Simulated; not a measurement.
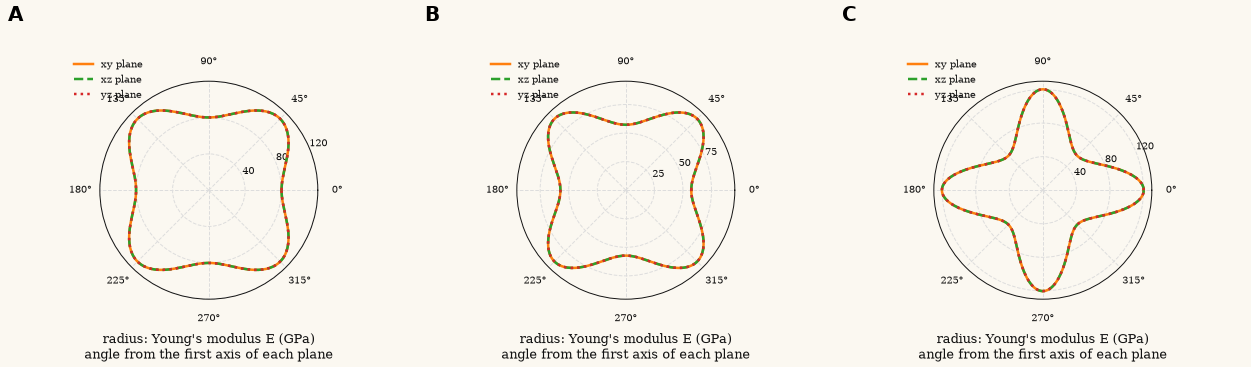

Each panel shows the Young's modulus as a function of direction in the xy, xz and yz planes for one of these solids: BeTe, F-43m (No. 216), 21.3 Å³/atom; InP, F-43m (No. 216), 25.2 Å³/atom; SnSe, Fm-3m (No. 225), 27.3 Å³/atom.

Method: plane-wave DFT, no spin polarisation; elastic constants in Voigt order on the axes of the given cell. Level: PBEsol.

Which panel belongs to which solid?

A is BeTe (E along x, y, z: 80.2, 80.2, 80.2 GPa); B is InP (E along x, y, z: 57.3, 57.3, 57.3 GPa); C is SnSe (E along x, y, z: 120, 120, 120 GPa).

Cost: 3 timed runs behind this (PBEsol elastic-constant; inputs of 2 atoms) needed 3.1 to 21 s of wall time each, on 2 threads of various Intel Xeon processors. The hosts were shared, and the program was a development build.
